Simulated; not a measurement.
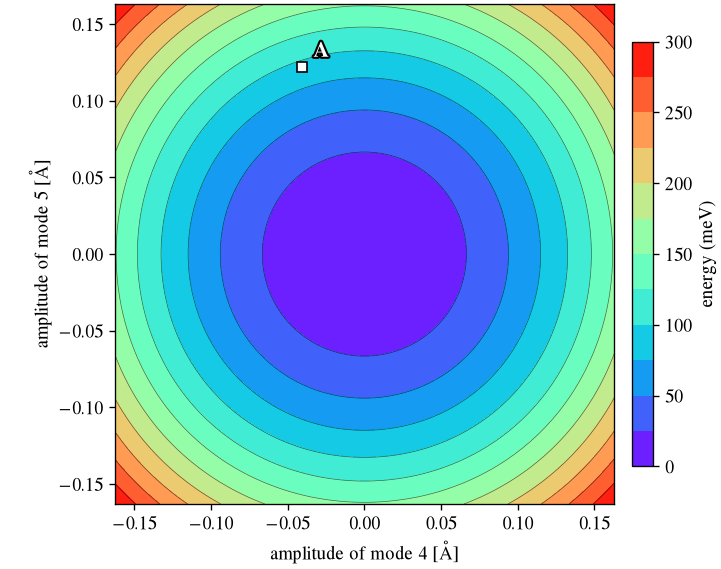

Ca₂Si (Fm-3m, No. 225; 3 atoms in the cell). The energy is mapped over two normal modes frozen in (zone-centre modes of the 3-atom cell of this scan). First axis: amplitude of mode 4 (195 cm⁻¹), largest displacement. Second axis: amplitude of mode 5 (195 cm⁻¹), largest displacement. Nothing is relaxed (the cell and all other modes fixed). The grid has 9 × 9 points; 15 points were computed and 66 follow by symmetry. Points are written as (first, second). Energies are in meV per cell, from the lowest grid point. Level of theory: DFT LDA, scalar-relativistic, plane waves, PAW. Settings: cutoff 420 eV, k-mesh 8×8×8, gaussian smearing 0.05 eV, no spin polarisation.

In the figure: filled contours, the point A. Between grid points the surface is interpolated.

Question: Which way does the force act at A, and how strong is it?

Answer: A, at (−0.041 Å, 0.122 Å), is not a stationary point. The computed force is 450 meV for each Å towards larger values of the first coordinate and 1400 meV for each Å towards smaller values of the second coordinate.

Run time: the run behind this (3 atoms in its input) took 6 min of wall time on one thread of Arm Neoverse N1. Command: `dft run input.yaml --threads 1 --pin off --max-ram 2048MiB --backend cpu --events-out ev --progress --plain --runs-dir out`. The host was shared, so the time is rough. The program was a development build.
